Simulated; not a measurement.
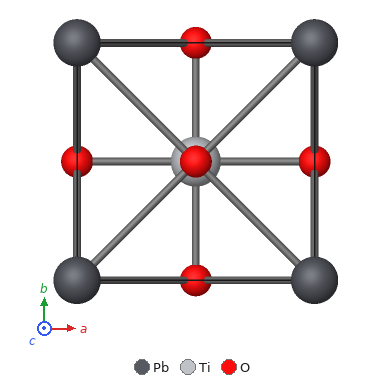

Drawn in the ball-and-stick manner and seen along the c axis. The lines enclose the conventional unit cell; boundary atoms appear with their images.

Cell constants: a = 3.949 Å, b = 3.949 Å, c = 3.949 Å, α = 90.00°, β = 90.00°, γ = 90.00°.

The composition is TiPbO3.

**To which atoms is each Ti bonded?**

Six O in an octahedral arrangement at about 2.0 Å.

**How do the bonded atoms link up through the crystal?**

The bonds build a three-dimensional framework.

The model is a measured structure from the Crystallography Open Database, scaled to 98.4 % of the listed volume; its atoms and cell weren't optimised. It went into a calculation with the program.

Cost: the run behind this (10 atoms in its input) took 1.7 min of wall time on one thread (processor not recorded). The program was a development build.
